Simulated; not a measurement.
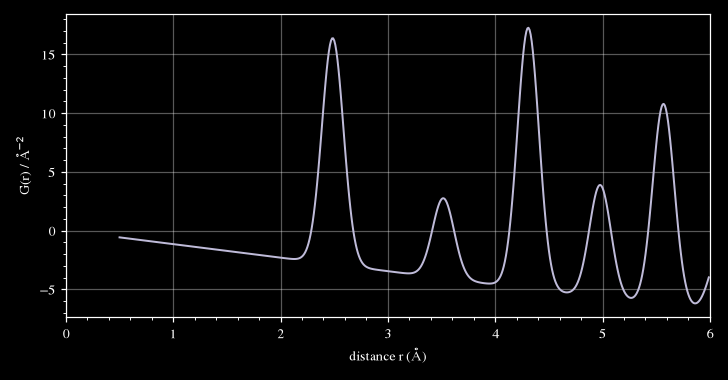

Computed X-ray G(r), with each pair weighted by the product of the atomic numbers (X-ray weights at Q = 0) and a uniform peak width σ = 0.10 Å. There is no Q-range truncation.

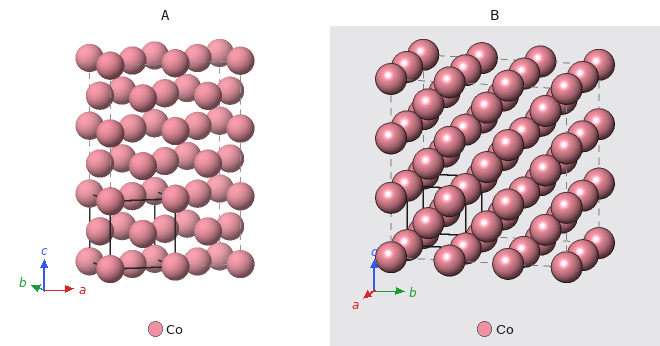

Candidate polymorphs:

A. Co, a = 3.522 Å, b = 3.522 Å, c = 3.522 Å, α = 90.00°, β = 90.00°, γ = 90.00°, Fm-3m

B. Co, a = 2.767 Å, b = 2.767 Å, c = 2.767 Å, α = 90.00°, β = 90.00°, γ = 90.00°, Im-3m

Origins: A, coordinates from a relaxation with DFT PBE, scalar-relativistic, plane waves, PAW; the starting structure was generated, so it need not be a known form of this composition; B, the geometry relaxed with the program, DFT PBEsol, scalar-relativistic, plane waves, PAW.

**From which structure was the curve computed?**

Candidate A, Co, Fm-3m (first clear peaks at 2.49 Å (Co–Co) and 3.52 Å (Co–Co)). B would give first clear peaks at 2.40 Å (Co–Co) and 2.77 Å (Co–Co).

Wall-clock times: PBEsol cell relaxation, 34 s; PBE cell relaxation, 48 s. They ran on one thread (processor not recorded). This isn't a like-for-like benchmark. The program was a development build.
